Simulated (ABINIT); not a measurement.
Geometry relaxation of ZrTiN₂ (part 3 of 3)

ZrTiN₂ (4 atoms in the cell); Kohn-Sham DFT of a periodic cell, r2SCAN, JTH PAW PBE v2.0, no spin polarisation (ABINIT 10.8.3); cutoff 843.55 eV, 4×4×3 k-mesh, fermi-dirac of 0.05 eV. The structure derives from a Materials Project entry.

Geometry of the input (Å; fractional positions):
```
3.1587  0.0000  0.0000
0.0000  3.1587  0.0000
0.0000  0.0000  4.4597
Zr 0.0000  0.0000  0.0000
Ti 0.5000  0.5000  0.5000
N  0.5000  0.5000  0.0000
N  0.0000  0.0000  0.5000
```

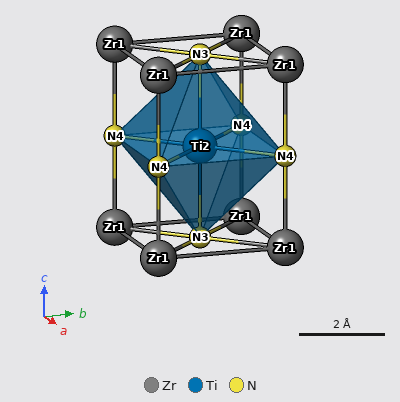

**Figure 1.** The geometry at step 2 of the log (polyhedral view of the cell of the calculation, seen slightly off an axis; polyhedra are completed across the faces of the cell; atoms are numbered from 1 in the order of the input).

Log, continued
```
 Mean square residual over all n,k,spin=   51.537E-08; max=  10.627E-05
   0.0000  0.0000  0.0000    1  1.06271E-04 kpt; spin; max resid(k); each band:
  9.81E-13 7.05E-13 6.94E-13 5.10E-13 3.35E-13 1.01E-12 2.71E-12 2.53E-12
  2.13E-11 1.66E-11 2.64E-11 2.04E-11 2.04E-11 1.03E-11 1.89E-11 1.89E-11
  2.24E-11 1.96E-11 1.96E-11 1.21E-11 1.06E-04
   0.2500  0.0000  0.0000    1  4.95246E-11 kpt; spin; max resid(k); each band:
  1.74E-12 5.72E-13 6.23E-13 3.79E-13 2.04E-13 5.52E-12 6.82E-13 1.14E-12
  1.84E-11 1.91E-11 3.08E-11 4.67E-11 1.53E-11 1.08E-11 1.38E-11 3.25E-11
  4.45E-11 1.63E-11 2.95E-11 1.94E-11 4.95E-11
   0.5000  0.0000  0.0000    1  9.59922E-06 kpt; spin; max resid(k); each band:
  4.78E-12 4.40E-13 4.34E-13 5.49E-13 6.13E-14 7.89E-12 2.18E-13 2.41E-13
  9.40E-13 4.48E-11 2.97E-11 3.06E-12 7.39E-12 5.35E-11 4.08E-13 2.54E-12
  3.85E-14 7.85E-12 5.77E-10 7.77E-06 9.60E-06
   0.2500  0.2500  0.0000    1  5.10837E-08 kpt; spin; max resid(k); each band:
  2.22E-12 4.97E-13 5.27E-13 2.28E-13 4.62E-13 4.58E-12 3.60E-12 4.33E-13
  1.74E-11 1.85E-11 1.41E-11 1.03E-11 1.25E-10 2.17E-11 2.79E-11 1.66E-10
  1.44E-11 8.30E-11 2.31E-11 2.60E-10 5.11E-08
   0.5000  0.2500  0.0000    1  3.22644E-06 kpt; spin; max resid(k); each band:
  1.47E-11 5.78E-13 5.18E-13 4.57E-13 3.89E-13 6.73E-12 2.30E-12 2.94E-13
  1.22E-11 4.81E-13 1.71E-11 2.11E-11 5.43E-11 1.77E-11 1.23E-11 5.18E-12
  3.97E-11 6.01E-11 5.69E-12 1.07E-11 3.23E-06
   0.5000  0.5000  0.0000    1  1.91528E-10 kpt; spin; max resid(k); each band:
  1.45E-12 1.78E-13 6.49E-13 6.57E-13 4.05E-13 4.85E-12 4.82E-12 2.51E-13
  2.35E-12 1.56E-12 1.96E-11 1.46E-11 1.03E-12 1.37E-11 1.43E-11 4.12E-12
  2.07E-12 2.39E-13 1.60E-11 2.91E-14 1.92E-10
   0.0000  0.0000  0.3333    1  6.42199E-11 kpt; spin; max resid(k); each band:
  4.65E-13 1.23E-12 4.66E-13 3.37E-13 3.39E-13 1.12E-12 2.46E-12 2.48E-12
  9.35E-12 7.92E-12 6.38E-11 6.42E-11 2.31E-11 2.31E-11 2.66E-11 2.66E-11
  1.10E-11 8.80E-12 5.73E-11 5.73E-11 4.09E-11
   0.2500  0.0000  0.3333    1  3.64554E-10 kpt; spin; max resid(k); each band:
  1.33E-12 9.51E-13 4.53E-13 5.01E-13 2.42E-13 5.67E-12 1.14E-12 1.11E-12
  1.91E-11 1.54E-11 7.49E-11 3.04E-11 2.62E-11 1.59E-11 2.14E-11 2.42E-11
  3.74E-11 6.81E-11 6.90E-12 2.32E-11 3.65E-10
   0.5000  0.0000  0.3333    1  7.92669E-09 kpt; spin; max resid(k); each band:
  1.40E-12 5.81E-13 5.06E-13 6.12E-13 3.11E-14 8.40E-12 6.73E-13 2.24E-13
  1.14E-12 1.42E-11 4.83E-11 4.38E-11 6.77E-12 2.17E-11 5.45E-11 7.26E-12
  1.64E-12 5.66E-11 4.11E-11 6.97E-10 7.93E-09
   0.2500  0.2500  0.3333    1  1.86144E-10 kpt; spin; max resid(k); each band:
  2.49E-12 1.01E-12 3.69E-13 2.89E-13 4.87E-13 4.77E-12 8.18E-13 3.43E-12
  1.45E-11 9.57E-12 7.40E-11 1.61E-11 2.10E-11 1.27E-11 2.65E-11 3.67E-11
  5.28E-11 1.04E-10 9.27E-12 3.14E-11 1.86E-10
   0.5000  0.2500  0.3333    1  4.06279E-10 kpt; spin; max resid(k); each band:
  1.11E-12 6.64E-13 6.05E-13 3.29E-13 3.44E-13 6.62E-12 5.19E-13 2.22E-12
  7.53E-12 1.35E-12 2.85E-11 2.20E-11 9.47E-12 3.93E-11 1.65E-11 2.19E-11
  1.08E-10 1.96E-11 1.81E-11 2.89E-10 4.06E-10
   0.5000  0.5000  0.3333    1  2.93662E-06 kpt; spin; max resid(k); each band:
  2.70E-13 8.33E-13 6.09E-13 6.20E-13 9.71E-14 4.65E-12 4.95E-12 4.49E-13
  6.34E-13 9.22E-13 9.65E-12 6.16E-12 1.31E-12 1.76E-12 5.53E-11 4.50E-11
  2.40E-11 3.50E-11 1.98E-14 2.94E-06 3.69E-10
 reduced coordinates (array xred) for    4 atoms
       0.000000000000      0.000000000000      0.000000000000
       0.500000000000      0.500000000000      0.500000000000
       0.500000000000      0.500000000000      0.000000000000
       0.000000000000      0.000000000000      0.500000000000
 rms dE/dt=  0.0000E+00; max dE/dt=  0.0000E+00; dE/dt below (all hartree)
    1       0.000000000000      0.000000000000      0.000000000000
    2       0.000000000000      0.000000000000      0.000000000000
    3       0.000000000000      0.000000000000      0.000000000000
    4       0.000000000000      0.000000000000      0.000000000000

 cartesian coordinates (angstrom) at end:
    1      0.00000000000000     0.00000000000000     0.00000000000000
    2      1.57854736138326     1.57854736138326     2.21991725574583
    3      1.57854736138326     1.57854736138326     0.00000000000000
    4      0.00000000000000     0.00000000000000     2.21991725574583

 cartesian forces (hartree/bohr) at end:
    1     -0.00000000000000    -0.00000000000000    -0.00000000000000
    2     -0.00000000000000    -0.00000000000000    -0.00000000000000
    3     -0.00000000000000    -0.00000000000000    -0.00000000000000
    4     -0.00000000000000    -0.00000000000000    -0.00000000000000
 frms,max,avg= 0.0000000E+00 0.0000000E+00   0.000E+00  0.000E+00  0.000E+00 h/b

 cartesian forces (eV/Angstrom) at end:
    1     -0.00000000000000    -0.00000000000000    -0.00000000000000
    2     -0.00000000000000    -0.00000000000000    -0.00000000000000
    3     -0.00000000000000    -0.00000000000000    -0.00000000000000
    4     -0.00000000000000    -0.00000000000000    -0.00000000000000
 frms,max,avg= 0.0000000E+00 0.0000000E+00   0.000E+00  0.000E+00  0.000E+00 e/A
 length scales=  5.966044379577  5.966044379577  8.390071271073 bohr
              =  3.157094722767  3.157094722767  4.439834511492 angstroms
 Fermi (or HOMO) energy (hartree) =   0.47230   Average Vxc (hartree)=  -0.48288
 Eigenvalues (hartree) for nkpt=  12  k points:
 kpt#   1, nband= 21, wtk=  0.02083, kpt=  0.0000  0.0000  0.0000 (reduced coord)
  -1.74817   -1.41204   -0.83900   -0.83369   -0.83369   -0.58491   -0.57238   -0.57238
  -0.17622   -0.14508    0.27175    0.34296    0.34296    0.35327    0.37304    0.37304
   0.37542    0.45273    0.45273    0.45541    0.50303
      occupation numbers for kpt#   1
   2.00000    2.00000    2.00000    2.00000    2.00000    2.00000    2.00000    2.00000
   2.00000    2.00000    2.00000    2.00000    2.00000    2.00000    2.00000    2.00000
   2.00000    1.99995    1.99995    1.99980    0.00000
 kpt#   2, nband= 21, wtk=  0.08333, kpt=  0.2500  0.0000  0.0000 (reduced coord)
  -1.74786   -1.41078   -0.83850   -0.83747   -0.83317   -0.58940   -0.58381   -0.57026
  -0.15007   -0.12622    0.25486    0.26670    0.28283    0.29009    0.31538    0.33834
   0.45027    0.46924    0.47977    0.51046    0.53531
      occupation numbers for kpt#   2
   2.00000    2.00000    2.00000    2.00000    2.00000    2.00000    2.00000    2.00000
   2.00000    2.00000    2.00000    2.00000    2.00000    2.00000    2.00000    2.00000
   1.99999    1.68260    0.03384    0.00000    0.00000
 kpt#   3, nband= 21, wtk=  0.04167, kpt=  0.5000  0.0000  0.0000 (reduced coord)
  -1.74755   -1.40951   -0.84118   -0.83798   -0.83266   -0.60491   -0.58271   -0.56811
  -0.12412   -0.10282    0.20349    0.22149    0.24963    0.26181    0.28559    0.31038
   0.49440    0.51137    0.52340    0.55630    0.55863
      occupation numbers for kpt#   3
   2.00000    2.00000    2.00000    2.00000    2.00000    2.00000    2.00000    2.00000
   2.00000    2.00000    2.00000    2.00000    2.00000    2.00000    2.00000    2.00000
   0.00001    0.00000    0.00000    0.00000    0.00000
 kpt#   4, nband= 21, wtk=  0.08333, kpt=  0.2500  0.2500  0.0000 (reduced coord)
  -1.74756   -1.40955   -0.83807   -0.83698   -0.83664   -0.58751   -0.58358   -0.58258
  -0.14105   -0.12528    0.23587    0.26791    0.27155    0.27662    0.34011    0.34578
   0.39811    0.49841    0.50181    0.52082    0.56122
      occupation numbers for kpt#   4
   2.00000    2.00000    2.00000    2.00000    2.00000    2.00000    2.00000    2.00000
   2.00000    2.00000    2.00000    2.00000    2.00000    2.00000    2.00000    2.00000
   2.00000    0.00000    0.00000    0.00000    0.00000
 kpt#   5, nband= 21, wtk=  0.08333, kpt=  0.5000  0.2500  0.0000 (reduced coord)
  -1.74725   -1.40831   -0.84039   -0.83765   -0.83616   -0.59975   -0.58161   -0.58134
  -0.13114   -0.12904    0.24202    0.24584    0.28138    0.29783    0.30078    0.32219
   0.42755    0.43191    0.53195    0.54975    0.58380
      occupation numbers for kpt#   5
   2.00000    2.00000    2.00000    2.00000    2.00000    2.00000    2.00000    2.00000
   2.00000    2.00000    2.00000    2.00000    2.00000    2.00000    2.00000    2.00000
   2.00000    2.00000    0.00000    0.00000    0.00000
 kpt#   6, nband= 21, wtk=  0.02083, kpt=  0.5000  0.5000  0.0000 (reduced coord)
  -1.74696   -1.40709   -0.83960   -0.83960   -0.83731   -0.59432   -0.59432   -0.57995
  -0.15636   -0.13401    0.26937    0.26937    0.32513    0.34699    0.34699    0.35621
   0.35621    0.36192    0.53060    0.54309    0.55116
      occupation numbers for kpt#   6
   2.00000    2.00000    2.00000    2.00000    2.00000    2.00000    2.00000    2.00000
   2.00000    2.00000    2.00000    2.00000    2.00000    2.00000    2.00000    2.00000
   2.00000    2.00000    0.00000    0.00000    0.00000
 kpt#   7, nband= 21, wtk=  0.04167, kpt=  0.0000  0.0000  0.3333 (reduced coord)
  -1.74815   -1.41204   -0.83904   -0.83364   -0.83364   -0.58857   -0.57242   -0.57242
  -0.15816   -0.13240    0.23915    0.27333    0.33775    0.33775    0.34683    0.34683
   0.37239    0.42500    0.50418    0.50418    0.50514
      occupation numbers for kpt#   7
   2.00000    2.00000    2.00000    2.00000    2.00000    2.00000    2.00000    2.00000
   2.00000    2.00000    2.00000    2.00000    2.00000    2.00000    2.00000    2.00000
   2.00000    2.00000    0.00000    0.00000    0.00000
 kpt#   8, nband= 21, wtk=  0.16667, kpt=  0.2500  0.0000  0.3333 (reduced coord)
  -1.74785   -1.41076   -0.83884   -0.83758   -0.83314   -0.58891   -0.58651   -0.57024
  -0.12980   -0.11587    0.21599    0.24416    0.26762    0.28375    0.29192    0.30241
   0.45955    0.49242    0.50475    0.50644    0.56837
      occupation numbers for kpt#   8
   2.00000    2.00000    2.00000    2.00000    2.00000    2.00000    2.00000    2.00000
   2.00000    2.00000    2.00000    2.00000    2.00000    2.00000    2.00000    2.00000
   1.99806    0.00004    0.00000    0.00000    0.00000
 kpt#   9, nband= 21, wtk=  0.08333, kpt=  0.5000  0.0000  0.3333 (reduced coord)
  -1.74754   -1.40947   -0.84146   -0.83862   -0.83264   -0.60386   -0.58457   -0.56802
  -0.10153   -0.09389    0.17597    0.18978    0.24373    0.25838    0.27222    0.27545
   0.51474    0.52176    0.52592    0.57694    0.58959
      occupation numbers for kpt#   9
   2.00000    2.00000    2.00000    2.00000    2.00000    2.00000    2.00000    2.00000
   2.00000    2.00000    2.00000    2.00000    2.00000    2.00000    2.00000    2.00000
   0.00000    0.00000    0.00000    0.00000    0.00000
 kpt#  10, nband= 21, wtk=  0.16667, kpt=  0.2500  0.2500  0.3333 (reduced coord)
  -1.74755   -1.40952   -0.83849   -0.83712   -0.83657   -0.58694   -0.58508   -0.58368
  -0.12390   -0.11165    0.21559    0.22624    0.26734    0.27518    0.28596    0.30230
   0.47333    0.50617    0.51717    0.54271    0.55131
      occupation numbers for kpt#  10
   2.00000    2.00000    2.00000    2.00000    2.00000    2.00000    2.00000    2.00000
   2.00000    2.00000    2.00000    2.00000    2.00000    2.00000    2.00000    2.00000
   0.72811    0.00000    0.00000    0.00000    0.00000
 kpt#  11, nband= 21, wtk=  0.16667, kpt=  0.5000  0.2500  0.3333 (reduced coord)
  -1.74725   -1.40827   -0.84048   -0.83815   -0.83609   -0.59930   -0.58363   -0.58165
  -0.12256   -0.10689    0.20588    0.23590    0.26522    0.27216    0.28005    0.28748
   0.47299    0.47770    0.53521    0.56037    0.57610
      occupation numbers for kpt#  11
   2.00000    2.00000    2.00000    2.00000    2.00000    2.00000    2.00000    2.00000
   2.00000    2.00000    2.00000    2.00000    2.00000    2.00000    2.00000    2.00000
   0.81526    0.10038    0.00000    0.00000    0.00000
 kpt#  12, nband= 21, wtk=  0.04167, kpt=  0.5000  0.5000  0.3333 (reduced coord)
  -1.74696   -1.40706   -0.83950   -0.83950   -0.83768   -0.59450   -0.59450   -0.58267
  -0.14785   -0.11223    0.25776    0.25776    0.27545    0.28350    0.30294    0.30294
   0.45277    0.45277    0.54320    0.56000    0.56065
      occupation numbers for kpt#  12
   2.00000    2.00000    2.00000    2.00000    2.00000    2.00000    2.00000    2.00000
   2.00000    2.00000    2.00000    2.00000    2.00000    2.00000    2.00000    2.00000
   1.99995    1.99995    0.00000    0.00000    0.00000
 Total charge density [el/Bohr^3]
)     Maximum=    1.4168E+00  at reduced coord.    0.5111    0.5111    0.5000
)Next maximum=    1.4168E+00  at reduced coord.    0.4889    0.5111    0.5000
)     Minimum=    1.6263E-02  at reduced coord.    0.4889    0.0000    0.2500
)Next minimum=    1.6263E-02  at reduced coord.    0.5111    0.0000    0.2500
   Integrated=    3.4000E+01

--- !EnergyTerms
iteration_state     : {dtset: 1, itime: 4, icycle: 1, }
comment             : Components of total free energy in Hartree
kinetic             :  3.18756881478092E+01
hartree             :  1.87610786727727E+01
xc                  : -1.50603839340337E+01
Ewald energy        : -1.07534538258916E+02
psp_core            :  5.38309197206660E+00
local_psp           : -7.24212807142246E+01
PAW spherical_terms :  2.97817833909903E+01
internal            : -1.09214560723536E+02
'-kT*entropy'       : -1.10292534722638E-03
total_energy        : -1.09215663648883E+02
total_energy_eV     : -2.97190960766090E+03
...

--- !EnergyTermsDC
iteration_state     : {dtset: 1, itime: 4, icycle: 1, }
comment             : '"Double-counting" decomposition of free energy'
band_energy         : -1.11981896298129E+01
Ewald energy        : -1.07534538258916E+02
psp_core            :  5.38309197206660E+00
xc_dc               : -1.53092416245812E+01
PAW spherical_terms :  1.94443327756161E+01
internal            : -1.09214544765627E+02
'-kT*entropy'       : -1.10292534722638E-03
total_energy_dc     : -1.09215647690975E+02
total_energy_dc_eV  : -2.97190917342409E+03
...

--- !EnergyTermsWithPAWCore
iteration_state     : {dtset: 1, itime: 4, icycle: 1, }
comment             : 'Components of total free energy, including PAW core contributions'
Total energy        : -4.56304593244879E+03
Total energy DC     : -4.56304591649088E+03
Total energy (eV)   : -1.24166805326016E+05
Total energy DC (eV): -1.24166804891780E+05
...

 Cartesian components of stress tensor (hartree/bohr^3)
  sigma(1 1)= -4.80895790E-06  sigma(3 2)=  0.00000000E+00
  sigma(2 2)= -4.80895790E-06  sigma(3 1)=  0.00000000E+00
  sigma(3 3)= -2.30111779E-07  sigma(2 1)=  0.00000000E+00

-Cartesian components of stress tensor (GPa)         [Pressure=  9.6580E-02 GPa]
- sigma(1 1)= -1.41484426E-01  sigma(3 2)=  0.00000000E+00
- sigma(2 2)= -1.41484426E-01  sigma(3 1)=  0.00000000E+00
- sigma(3 3)= -6.77012227E-03  sigma(2 1)=  0.00000000E+00

== END DATASET(S) ==============================================================
================================================================================

 -outvars: echo values of variables after computation  --------
            acell      5.9660443796E+00  5.9660443796E+00  8.3900712711E+00 Bohr
           etotal     -1.0921564769E+02
            fcart     -0.0000000000E+00 -0.0000000000E+00 -0.0000000000E+00
                      -0.0000000000E+00 -0.0000000000E+00 -0.0000000000E+00
                      -0.0000000000E+00 -0.0000000000E+00 -0.0000000000E+00
                      -0.0000000000E+00 -0.0000000000E+00 -0.0000000000E+00
           strten     -4.8089579007E-06 -4.8089579007E-06 -2.3011177884E-07
                       0.0000000000E+00  0.0000000000E+00  0.0000000000E+00
           xangst      0.0000000000E+00  0.0000000000E+00  0.0000000000E+00
                       1.5785473614E+00  1.5785473614E+00  2.2199172557E+00
                       1.5785473614E+00  1.5785473614E+00  0.0000000000E+00
                       0.0000000000E+00  0.0000000000E+00  2.2199172557E+00
             xred      0.0000000000E+00  0.0000000000E+00  0.0000000000E+00
                       5.0000000000E-01  5.0000000000E-01  5.0000000000E-01
                       5.0000000000E-01  5.0000000000E-01  0.0000000000E+00
                       0.0000000000E+00  0.0000000000E+00  5.0000000000E-01
 Calculation completed.
```

Trajectory as extended XYZ (Å, eV, eV/Å), 4 frames, from step=0 to step=3
```
4
Lattice="3.1587 0.0000 0.0000 0.0000 3.1587 0.0000 0.0000 0.0000 4.4597" Properties=species:S:1:pos:R:3:forces:R:3 step=0 energy=-2971.90670
Zr    0.0000    0.0000    0.0000    0.0000   0.0000   0.0000
Ti    1.5794    1.5794    2.2298    0.0000   0.0000   0.0000
N     1.5794    1.5794    0.0000    0.0000   0.0000   0.0000
N     0.0000    0.0000    2.2298    0.0000   0.0000   0.0000
4
Lattice="3.1563 0.0000 0.0000 0.0000 3.1563 0.0000 0.0000 0.0000 4.4490" Properties=species:S:1:pos:R:3:forces:R:3 step=1 energy=-2971.90875
Zr    0.0000    0.0000    0.0000    0.0000   0.0000   0.0000
Ti    1.5782    1.5782    2.2245    0.0000   0.0000   0.0000
N     1.5782    1.5782    0.0000    0.0000   0.0000   0.0000
N     0.0000    0.0000    2.2245    0.0000   0.0000   0.0000
4
Lattice="3.1563 0.0000 0.0000 0.0000 3.1563 0.0000 0.0000 0.0000 4.4418" Properties=species:S:1:pos:R:3:forces:R:3 step=2 energy=-2971.90914
Zr    0.0000    0.0000    0.0000    0.0000   0.0000   0.0000
Ti    1.5781    1.5781    2.2209    0.0000   0.0000   0.0000
N     1.5781    1.5781    0.0000    0.0000   0.0000   0.0000
N     0.0000    0.0000    2.2209    0.0000   0.0000   0.0000
4
Lattice="3.1571 0.0000 0.0000 0.0000 3.1571 0.0000 0.0000 0.0000 4.4398" Properties=species:S:1:pos:R:3:forces:R:3 step=3 energy=-2971.90917
Zr    0.0000    0.0000    0.0000    0.0000   0.0000   0.0000
Ti    1.5785    1.5785    2.2199    0.0000   0.0000   0.0000
N     1.5785    1.5785    0.0000    0.0000   0.0000   0.0000
N     0.0000    0.0000    2.2199    0.0000   0.0000   0.0000
```

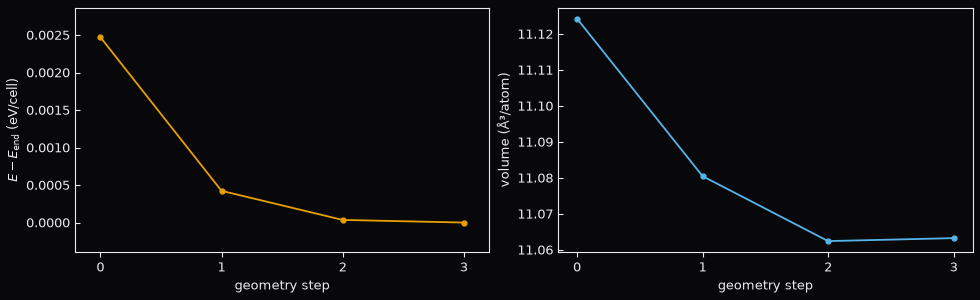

**Figure 2.** Progress of the relaxation, step by step (steps are counted from 0). The energy falls by 2.5 meV per cell of the calculation in 3 geometry steps. All forces vanish by symmetry, so only the cell relaxes. The atoms keep their places relative to the cell (all moves are under 0.005 Å). 

Summary

```json
{"quantity": "outcome", "value": "converged"}
{"quantity": "space group (tolerance 0.01 Å)", "value": "P4/mmm (123)"}
{"quantity": "electrons treated", "value": "34"}
{"quantity": "free energy", "value": "−2971.9092 eV"}
{"quantity": "Fermi energy", "value": "12.852 eV"}
{"quantity": "gap on the k-point mesh", "value": "none (metallic)"}
{"quantity": "pressure", "value": "0.10 GPa"}
{"quantity": "final volume", "value": "44.25 Å³"}
{"quantity": "largest force (length of the vector) at the end", "value": "under 0.001 eV/Å"}
{"quantity": "final cell", "value": "a = 3.157 Å, b = 3.157 Å, c = 4.440 Å, α = 90.00°, β = 90.00°, γ = 90.00°"}
{"quantity": "wall time", "value": "90 s (CPU time 6 min)"}
{"quantity": "peak memory", "value": "0.64 GiB"}
```

Remarks

The k-point mesh may be coarse for a cell of this size, so the results may not be converged.

Hardware used: 4 MPI ranks of Arm Neoverse V2. The host was shared with other jobs.
